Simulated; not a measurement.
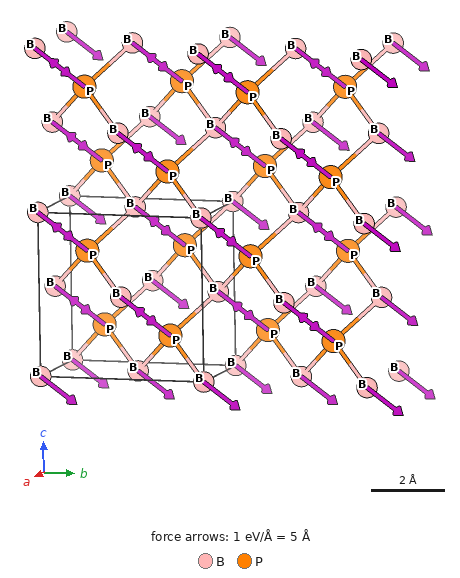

A changed version of solid BP (set up in F-43m), with the computed forces as purple arrows. Besides, the cell is strained by +3.0 % along [1 −1 1] and −1.5 % across it (volume −0.1 %). A ball-and-stick model of the conventional cell (4 times the calculation's cell), repeated 1 × 2 × 2 with one cell outlined, seen slightly off an axis. Lengths and directions refer to the drawn axes.

All numbers below come from DFT, PBE, PAW with the program's default frozen-core files, scalar-relativistic. Set-up: plane-wave cutoff 420 eV; k-point mesh 15 × 15 × 15; occupations fermi dirac; smearing width 0.05 eV; no spin polarisation.

Where do the forces point?

Answer. The atoms keep their fractional coordinates. No relaxation follows. The energy rises by 19.5 meV per atom. The pressure goes from 1.1 to 1.7 GPa. The principal stresses (compression positive) are −10.1 GPa along [1 −1 1] and 7.6 GPa across it. The largest forces, 0.3 eV/Å, act on B and P; on the P atom it points along [1 −1 1]. Among the bonded contacts that change: B–P 1.965 → 1.946 to 2.024 Å. The space group (tolerance 0.01 Å) goes from F-43m (No. 216) to R3m (No. 160).

Timing: of two timed runs behind this (inputs of 2 atoms), the shorter needed 9.5 s of wall time and the longer 25 s, on one thread of Arm Neoverse V1 or Intel Xeon Platinum 8375C (Ice Lake). The hosts were shared, so the times are rough. The program was a development build.
